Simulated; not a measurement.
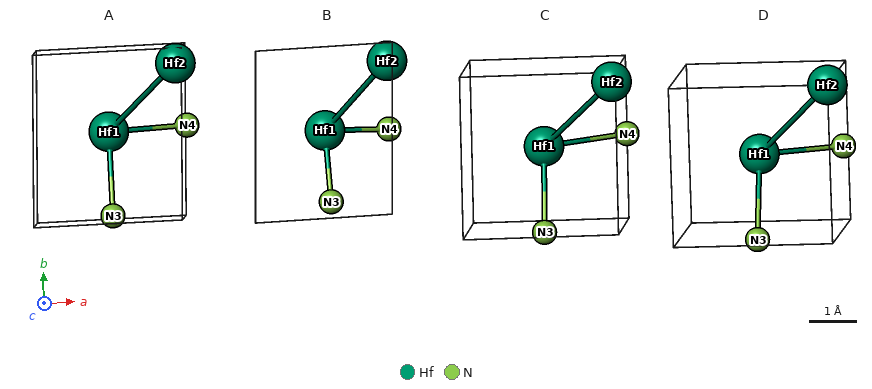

4 geometries from one relaxation of crystalline HfN (set up in P1), in shuffled order. Style: ball-and-stick. Shown: the cell of the calculation, reduced to other axes, along the c axis. Lengths and directions refer to the drawn axes.

Case: all atoms moved at random, sigma 0.25 Å for each component, cell strained at random, sigma 0.1; relaxed back.

Level of theory: DFT PBEsol, scalar-relativistic, plane waves, PAW. Set-up: plane-wave cutoff 420 eV; k-point mesh 10 × 10 × 8; occupations gaussian; smearing width 0.15 eV; no spin polarisation; cell and atoms relaxed; force threshold 0.01 eV/Å; at most 80 steps.

Put them in the order of the run, from the start to the converged end.

Answer. B, A, C, D. They are steps 0, 2, 4, 14, at +9.565 eV per cell of the calculation, +2.060 eV per cell of the calculation, +1.061 eV per cell of the calculation relative to the last. Over 12 accepted moves (14 points after the start) the energy falls by 9.565 eV per cell of the calculation. The largest force component goes from 18 to 0.00038 eV/Å. Pressure: 89.22 GPa at the start and 0.02 GPa at the end. The SCF was repeated twice at an unchanged geometry on a basis and grid sized afresh for the cell, which shifted the energy by 0.106 eV per cell of the calculation at most. The atom that moves furthest relative to the cell is Hf2 (0.56 Å along [1 3 2]). Largest moves by element: Hf 0.56 Å, N 0.39 Å. The drawn cell changes as follows: a 3.004 → 3.444 Å (+14.6 %), b 3.786 → 3.445 Å (−9.0 %), c 4.925 → 4.858 Å (−1.3 %), α 78.1° → 90.0°, β 79.4° → 90.0°, γ 84.2° → 90.0°; the volume changes by +7.2 %. Near-neighbour distances that change, for instance: Hf1–Hf2 4.798 → 3.441 Å, Hf2–N4 3.314 → 2.108 Å, Hf1–Hf2 (another image) 4.172 → 3.440 Å, Hf1–Hf2 (another image) 2.795 → 3.440 Å. New near contacts form: Hf2–N4 (3.31 → 2.11 Å). Among the angles between lasting bonds that change: Hf1–N3–Hf2 73.5° → 109.4°, Hf1–N3–Hf2 130.3° → 109.4°, Hf1–N3–Hf2 91.8° → 109.4°. Within 0.06 Å the space group is P1 at the start and F-43m at the end; at a tighter tolerance it can be lower.

Run time: the PBEsol cell relaxation behind this (4 atoms in its input) needed 18 min (wall time) on one thread of virtual AMD Turin (Zen 5), with a peak memory of 0.99 GiB. Command: `dft run input.yaml --threads 1 --pin off --max-ram 2560MiB --backend cpu --events-out ev --progress --plain --runs-dir out`. The host was shared with other jobs. The program was a development build.
